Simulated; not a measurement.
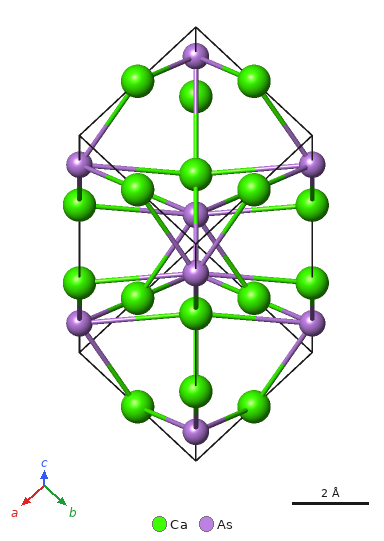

Crystal structure, ball-and-stick style, seen along [111]. The lines enclose the conventional unit cell; boundary atoms appear with their images.

Cell constants: a = 4.356 Å, b = 4.356 Å, c = 15.860 Å, α = 90.00°, β = 90.00°, γ = 90.00°.

Pairs joined by sticks: As–Ca up to 3.78 Å (cut-off distances).

The composition is Ca2As.

### What kind of lattice is this?

Body-centred tetragonal.

### What is As bonded to?

Each As has nine Ca at about 3.0 to 3.2 Å.

### What extended units do the bonds make?

The bonds build a three-dimensional framework.

Origin of the cell: a structure based on an entry of the Crystallography Open Database. It was relaxed with the program, DFT PBEsol, scalar-relativistic, plane waves, PAW under a constraint or pressure on the cell, so some stress remains.

Run time: the PBEsol cell relaxation behind this (12 atoms in its input) took 4 min on one thread of AMD EPYC 7R32 (Zen 2), with a peak memory of 1.1 GiB. The host was shared with other jobs. The program was a development build.
